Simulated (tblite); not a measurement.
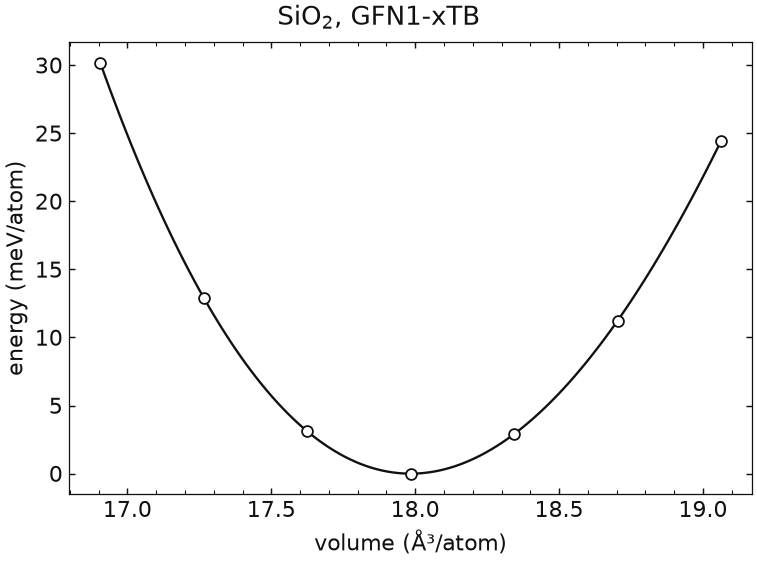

The plot gives the computed energy against volume for SiO₂, space group I4_1/amd (No. 141).

Structure:
```xyz
6
Lattice="-2.6732 2.6733 3.7799 2.6733 -2.6732 3.7799 2.6697 2.6697 -3.7798" Properties=species:S:1:pos:R:3 pbc="T T T"
Si   -0.0016    2.6715    1.8901
Si    0.0000    0.0000    0.0001
O    -0.0024    4.0070    0.9448
O    -1.3377    2.6726    2.8346
O     1.3340    2.6709    2.8352
O    -0.0006    1.3357    0.9452
```

Computed with tblite 0.8.0: tight-binding or semiempirical theory, no spin polarisation; energies at scaled volumes of the given cell, shape and fractions fixed, counted from the fit's minimum, third-order Birch-Murnaghan fit. Level: GFN1-xTB.

k mesh 1×1×1; occupations Fermi–Dirac; smearing width 0.05 eV; potentials the method's own minimal valence basis; program settings supercell 2,2,3, atoms in supercell 72.

This calculation gives: equilibrium volume 17.98 Å³/atom and bulk modulus 134 GPa.

Now the level changes from GFN1-xTB to GFN2-xTB. What happens?

The equilibrium volume falls from 17.98 to 17.21 Å³/atom (−4.3 %) and the bulk modulus rises from 134 to 150 GPa (+12 %).

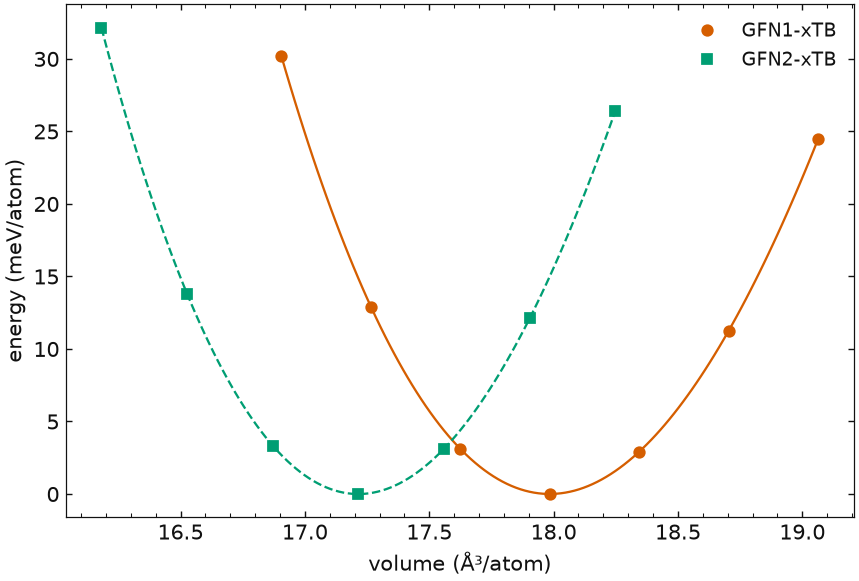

The two results together.

For GFN1-xTB, limits of the calculation: gamma point supercell; the atomic fractions, and in a volume scan the shape, are frozen while scaling, which makes layered, chain and framework solids too stiff.

For GFN2-xTB, limits of the calculation: gamma point supercell; periodic multipoles; the atomic fractions, and in a volume scan the shape, are frozen while scaling, which makes layered, chain and framework solids too stiff.

V0 and the bulk modulus come from third-order Birch–Murnaghan fits.

Timing: of two timed runs behind this, the shorter needed 12 s of wall time and the longer 34 s, on one thread of Intel Xeon 6975P-C (Granite Rapids). The hosts were shared, so the times are rough.
